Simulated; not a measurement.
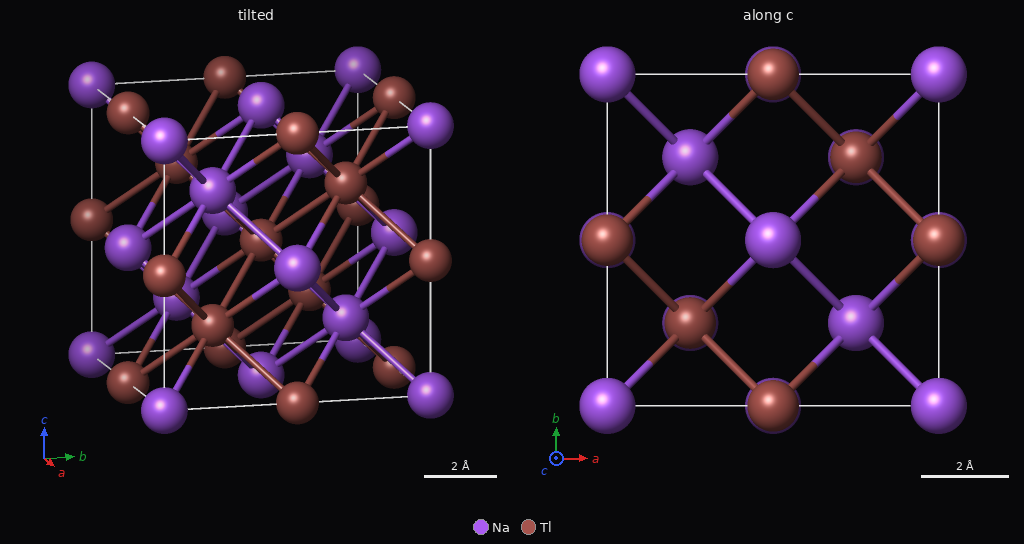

Ball-and-stick model, viewed slightly off an axis and along the c axis. Thin lines show the conventional unit cell, with boundary atoms drawn in all their periodic places. Cell: a = 7.68 Å, b = 7.68 Å, c = 7.68 Å, α = 90.00°, β = 90.00°, γ = 90.00°.

Origin of the cell: a measured structure from the Crystallography Open Database. Earlier steps of the study may have refined or changed the cell and positions. It was run through an electronic-structure code as a DFT input.

Give a description of the structure.

Answer. Its composition is NaTl. The lattice is face-centred cubic and the space group Fd-3m (No. 227). Content of the cell: 8 Na, 8 Tl (Z = 8). About every Na there are four Na and four Tl in a cubic arrangement (about 3.3 Å to Na, 3.3 Å to Tl). The coordination shell of Tl holds four Na and four Tl in a cubic arrangement (about 3.3 Å to Na, 3.3 Å to Tl). The bonds build a three-dimensional framework.

Run with an electronic-structure code, DFT PBE, scalar-relativistic, plane waves, PAW and these settings: a 420 eV plane-wave basis, k-points about 0.14 Å⁻¹ apart, Gaussian smearing of 0.1 eV, no spin polarisation.

Metal or not?

Answer. A metal: bands cross the Fermi level.

What are the atomic charges by Bader's partition?

Answer. Na +0.73 e; Tl -0.73 e.

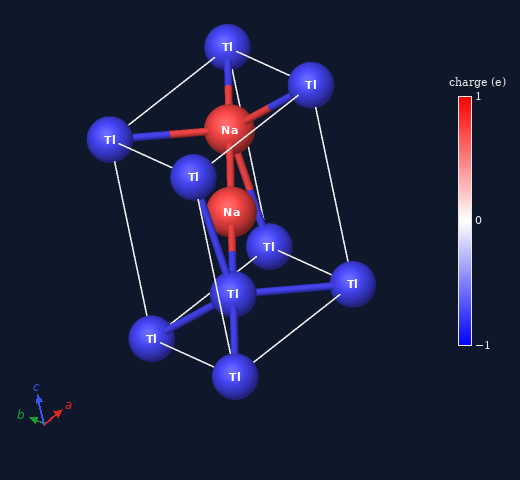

The atoms coloured by those charges. The run's cell of 4 atoms is drawn, so axes and origin can differ from the first picture.

Are forces and stress small enough to call this relaxed?

Answer. Yes. All forces vanish to within 0.01 eV/Å. The pressure is 0.0 GPa, close to zero.

The PBE single point behind this (4 atoms in its input) took 1.7 min of wall time on one thread of Intel Xeon at 2.5 GHz (Skylake/Cascade Lake), with a peak memory of 0.55 GiB. Command: `dft run input.yaml --threads 1 --pin off --max-ram 2560MiB --backend cpu --events-out ev --progress --plain --runs-dir out`. The host was shared with other jobs. The program was a development build.
